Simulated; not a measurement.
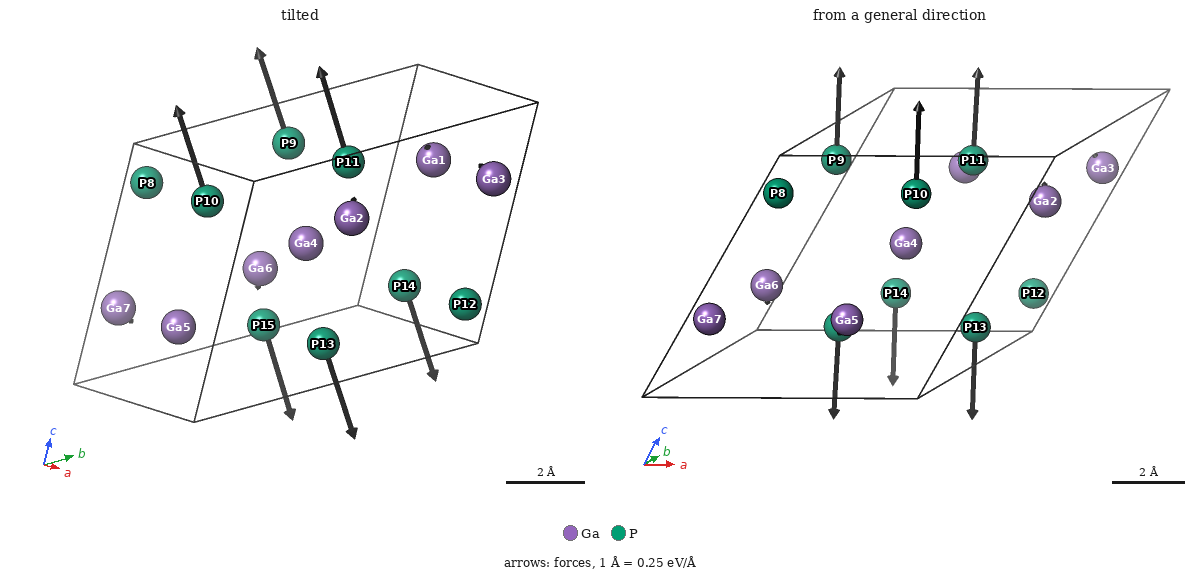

The image is a spheres-only drawing of a crystal, viewed slightly off an axis and from a general direction. Atoms at the boundary of the simulation cell (the box) are drawn once for each face, edge or corner they touch. The arrows are the computed forces on the atoms.

System: Ga₇P₈. Calculation details: unnamed code, DFT PBE, scalar-relativistic, plane waves, PAW; plane-wave cutoff 420 eV, a 6×6×4 sampling of the Brillouin zone, Gaussian smearing of 0.05 eV, no spin polarisation.

Question: Is the structure at rest?

Answer: No. The atoms still feel forces of up to about 0.58 eV/Å, far above a usual threshold of 0.01 to 0.03 eV/Å.

The model was built from a structure listed in the Materials Project. Later steps of the study changed the cell or its atoms. A calculation with the program used it as input.

Timing: the PBE single point behind this (15 atoms in its input) took 46 s of wall time on 4 threads of Arm Neoverse V1, with a peak memory of 1.5 GiB. The host was shared with other jobs. The program was a development build.
